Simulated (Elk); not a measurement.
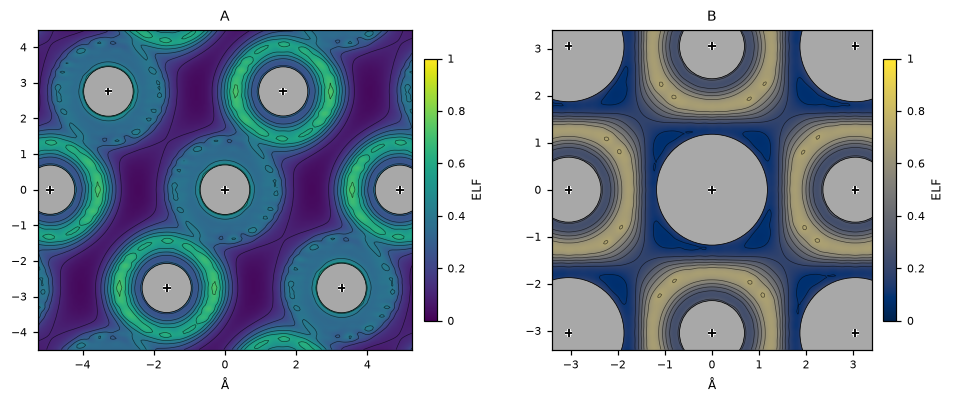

The ELF of 2 systems, each on a plane through atoms (crosses mark nuclei in the plane; grey discs cover the cores).

The calculation used DFT, PBE, all-electron APW+lo, Dirac cores, scalar-relativistic bands (Elk).

System 1: BiTe, the (110) plane of the conventional cell. Space group R-3m; a cell that goes back to a database of computed crystals (as listed there, or changed since), not necessarily the ambient phase.

```xyz
6
Lattice="4.7799 0.0000 0.0000 -2.3900 4.1395 0.0000 0.0000 0.0000 9.8174" Properties=species:S:1:pos:R:3 pbc="T T T"
Bi    0.0000    0.0000    0.0000
Bi    2.3900    1.3798    3.2724
Bi    0.0000    2.7597    6.5449
Te    0.0000    2.7597    1.6363
Te    0.0000    0.0000    4.9087
Te    2.3900    1.3798    8.1811
```

System 2: YTe, the (010) plane of the conventional cell. Space group Fm-3m.

```cif
data_structure
_symmetry_space_group_name_H-M 'P 1'
_symmetry_Int_Tables_number 1
_cell_length_a 6.0950
_cell_length_b 6.0950
_cell_length_c 6.0950
_cell_angle_alpha 90.000
_cell_angle_beta 90.000
_cell_angle_gamma 90.000
_cell_volume 226.42
loop_
_atom_site_label
_atom_site_type_symbol
_atom_site_fract_x
_atom_site_fract_y
_atom_site_fract_z
_atom_site_occupancy
Y1 Y 0.00000 0.00000 0.00000 1
Y2 Y 0.50000 0.50000 0.00000 1
Y3 Y 0.50000 0.00000 0.50000 1
Y4 Y 0.00000 0.50000 0.50000 1
Te1 Te 0.50000 0.00000 0.00000 1
Te2 Te 0.00000 0.50000 0.00000 1
Te3 Te 0.00000 0.00000 0.50000 1
Te4 Te 0.50000 0.50000 0.50000 1
```

### Which map belongs to which system?

Panel A is system 1, BiTe: the plane holds Bi and Te. Bi–Te (3.21 Å): the ELF peaks at about 0.65 in the valence shell of Te, 1.3 Å from its nucleus, and is about 0.40 at the midpoint. Panel B is system 2, YTe: the plane holds Y and Te. Y–Te (3.05 Å): the ELF peaks at about 0.70 in the valence shell of Te, 1.3 Å from its nucleus, and is about 0.35 at the midpoint.

Of two timed runs behind this (inputs of 2 atoms), the shorter took 45 s of wall time and the longer 48 s, on one thread of Intel Xeon Platinum 8375C (Ice Lake) or Intel Xeon Platinum 8488C (Sapphire Rapids). Launch command: `OMP_NUM_THREADS=1 elk`. The hosts were shared, so the times are rough.
